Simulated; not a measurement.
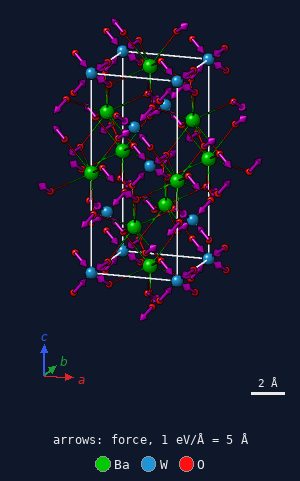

Starting geometry of a crystal of BaWO4 (built on the database structure type) with the computed forces as purple arrows. The picture is a ball-and-stick view of the conventional cell (2 times the calculation's cell), seen slightly off an axis. Lengths and directions refer to the drawn axes.

These are results of DFT, PBEsol, plane waves, PAW, not measurements.

The input:
```yaml
crystal:
  lattice:
    - [-2.8445288923, 2.8445288923, 6.4329613134]
    - [2.8445288923, -2.8445288923, 6.4329613134]
    - [2.8445288923, 2.8445288923, -6.4329613134]
  atoms:
    - { symbol: Ba, position: [0.25, 0.75, 0.5] }
    - { symbol: Ba, position: [0.5, 0.5, 0.0] }
    - { symbol: W, position: [0.75, 0.25, 0.5] }
    - { symbol: W, position: [0.0, 0.0, 0.0] }
    - { symbol: O, position: [0.154485534, 0.04395665, 0.3540286357] }
    - { symbol: O, position: [0.6899280143, 0.8004568983, 0.6459713643] }
    - { symbol: O, position: [0.0600719857, 0.4495431017, 0.8540286357] }
    - { symbol: O, position: [0.5504568983, 0.404485534, 0.610528884] }
    - { symbol: O, position: [0.1995431017, 0.845514466, 0.889471116] }
    - { symbol: O, position: [0.95604335, 0.3100719857, 0.110528884] }
    - { symbol: O, position: [0.79395665, 0.9399280143, 0.389471116] }
    - { symbol: O, position: [0.595514466, 0.20604335, 0.1459713643] }
kpoints:
  mp_grid: { grid: [6, 6, 6] }
hamiltonian:
  xc: pbesol
scf:
  occupations: { method: fermi_dirac, width: 0.02 }
relax:
  f_tol: 0.005
  cell: {}
output:
  write_density: true
  write_potential: true
  elf: true
  volumetric_format: npy
```

Launched with:
```bash
dft run input.yaml --threads 4 --pin off --max-ram 7372MiB --backend cpu --events-out ev --progress --plain --runs-dir out
```

### Is this structure relaxed? If not, where do the atoms go?

It isn't relaxed: the largest force vector, on O atoms, is 0.27 eV/Å. Measured relative to the changing cell, the final displacements run against the starting forces (cosine between the two patterns −0.50). The largest moves relative to the cell, 0.043 Å, are those of 8 atoms (O5, O6, O7, O8 and others). O8 goes roughly along [−1 −3 −1]. Ba and W stay in place. The drawn cell changes as follows: a = b 5.689 → 5.605 Å (−1.5 %), c 12.866 → 12.557 Å (−2.4 %); the volume changes by −5.3 %. Some distances before and after: Ba1–O11 2.820 → 2.757 Å, Ba1–O10 2.776 → 2.715 Å, W3–O11 1.797 → 1.787 Å. The space group stays I4_1/a (No. 88). The energy falls by 0.113 eV per cell of the calculation in 5 accepted moves (9 points after the start). The largest force component goes from 0.2 to 0.0018 eV/Å. Pressure: −3.84 GPa at the start and −0.01 GPa at the end. The line search rejected the trial steps at points 1, 4 of the run, counted from 0. The SCF was repeated twice at an unchanged geometry on a basis and grid sized afresh for the cell, which shifted the energy by 24.3 meV per cell of the calculation at most.

Run time: the PBEsol relaxation behind this (12 atoms in its input) took 37 s of wall time on 4 threads of AMD EPYC 9R45 (Zen 5), with a peak memory of 0.98 GiB. The host was shared, and the program was a development build.
